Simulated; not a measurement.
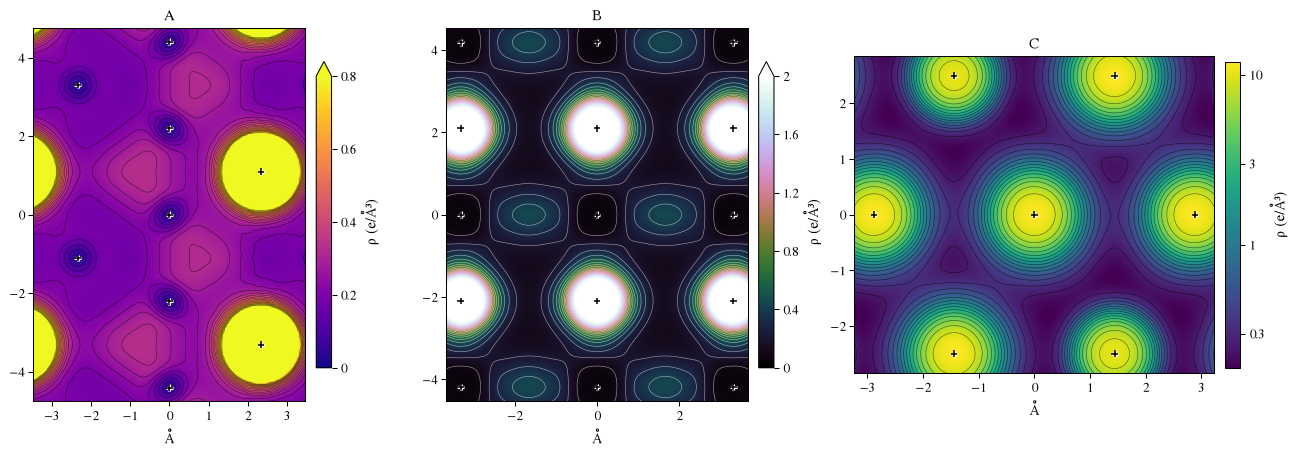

The valence pseudo-density of 3 systems, each on a plane through atoms (crosses mark nuclei in the plane).

Theory: DFT PBE, scalar-relativistic, plane waves, PAW.

System 1: AlN, the (100) plane of the conventional cell. Space group P6₃/mmc; a cell that goes back to a database of computed crystals (as listed there, or changed since), not necessarily the ambient phase.

```cif
data_structure
_symmetry_space_group_name_H-M 'P 1'
_symmetry_Int_Tables_number 1
_cell_length_a 3.3143
_cell_length_b 3.3143
_cell_length_c 4.1869
_cell_angle_alpha 90.000
_cell_angle_beta 90.000
_cell_angle_gamma 120.000
_cell_volume 39.83
loop_
_atom_site_label
_atom_site_type_symbol
_atom_site_fract_x
_atom_site_fract_y
_atom_site_fract_z
_atom_site_occupancy
Al1 Al 0.33333 0.66667 0.75000 1
Al2 Al 0.66667 0.33333 0.25000 1
N1 N 0.33333 0.66667 0.25000 1
N2 N 0.66667 0.33333 0.75000 1
```

System 2: TiPt3, the (111) plane of the conventional cell. Space group Pm-3m; changed on purpose from its base cell (volume × 1.10); computed pressure about −18 GPa in this cell; computed without spin polarisation.

```cif
data_structure
_symmetry_space_group_name_H-M 'P 1'
_symmetry_Int_Tables_number 1
_cell_length_a 4.0756
_cell_length_b 4.0756
_cell_length_c 4.0756
_cell_angle_alpha 90.000
_cell_angle_beta 90.000
_cell_angle_gamma 90.000
_cell_volume 67.70
loop_
_atom_site_label
_atom_site_type_symbol
_atom_site_fract_x
_atom_site_fract_y
_atom_site_fract_z
_atom_site_occupancy
Ti1 Ti 0.00000 0.00000 0.00000 1
Pt1 Pt 0.00000 0.50000 0.50000 1
Pt2 Pt 0.50000 0.00000 0.50000 1
Pt3 Pt 0.50000 0.50000 0.00000 1
```

System 3: Be5Au, the (011) plane of the conventional cell. Space group F-43m; changed on purpose from its base cell (volume × 1.06, shape and atoms relaxed); computed pressure about −7 GPa in this cell; computed without spin polarisation.

Question: Match each panel to its system.

Answer: Panel A is system 3, Be5Au: the plane holds Be and Au. Be–Be (2.21 Å): the density is about 0.28 e/Å³ at the midpoint. Panel B is system 1, AlN: the plane holds Al and N. Al–N (2.09 Å): ρ is about 0.46 e/Å³ halfway. Panel C is system 2, TiPt3: the plane holds Ti and Pt. Ti–Pt (2.88 Å): ρ is about 0.26 e/Å³ halfway, with its minimum of 0.22 e/Å³ about 1.3 Å from Ti.

Wall time of the runs: PBE relaxation (6 atoms), 12 s; PBE single point (2 runs, 4 atoms), 9.4 to 70 s each. They ran on one thread of Arm Neoverse V1. Launch command: `dft run input.yaml --threads 1 --pin off --max-ram 2560MiB --backend cpu --events-out ev --progress --plain --runs-dir out`. The times give a sense of scale, and aren't a controlled comparison. The hosts were shared, so the times are rough. The program was a development build.
